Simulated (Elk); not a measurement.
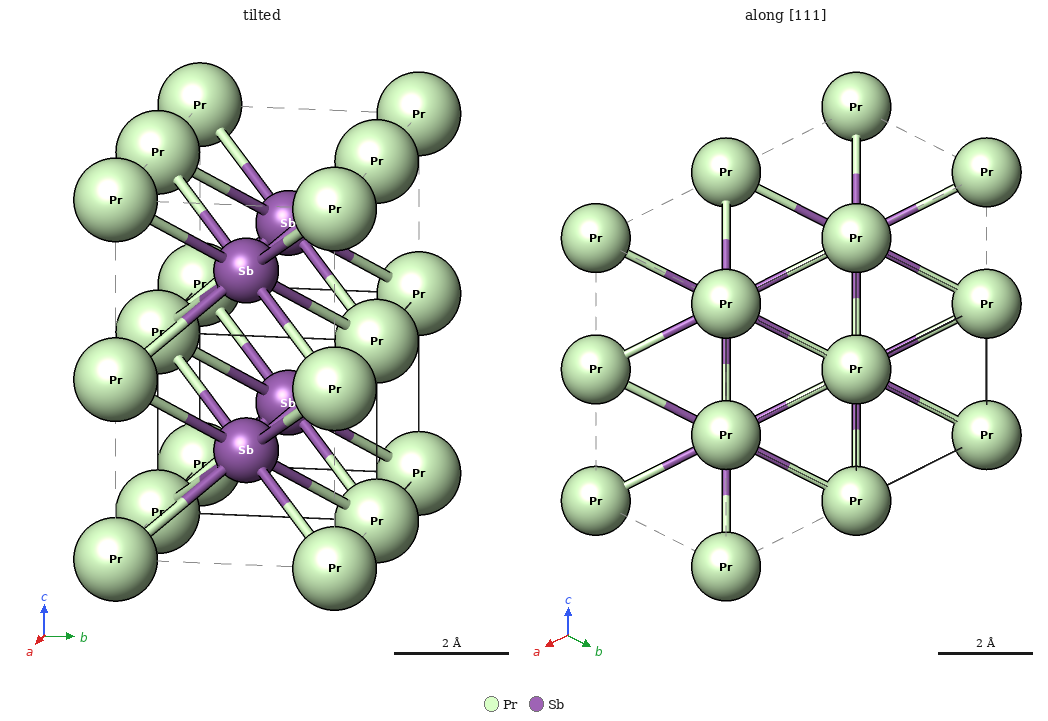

An orthographic ball-and-stick view of the structure, slightly off an axis and along [111]. A 2×1×2 array of cells is drawn; the conventional unit cell has the solid edges.

Notes on the structure:

- Chemical formula PrSb.
- The lattice is primitive tetragonal and the space group P4/mmm (No. 123).
- The cell comprises 1 formula unit: 1 Pr, 1 Sb.
- Around each Pr lie eight Sb in a distorted cubic arrangement at about 3.2 Å. The Sb atoms are each bonded to eight Pr in a distorted cubic arrangement at about 3.2 Å.
- The bonds build a three-dimensional framework.

The cell started as a structure as deposited in the Crystallography Open Database. The cell was then strained or its atoms displaced on purpose. A calculation with Elk used it as input.

The Elk run behind this (2 atoms in its input) needed 4.3 min of wall time on one thread (processor not recorded).
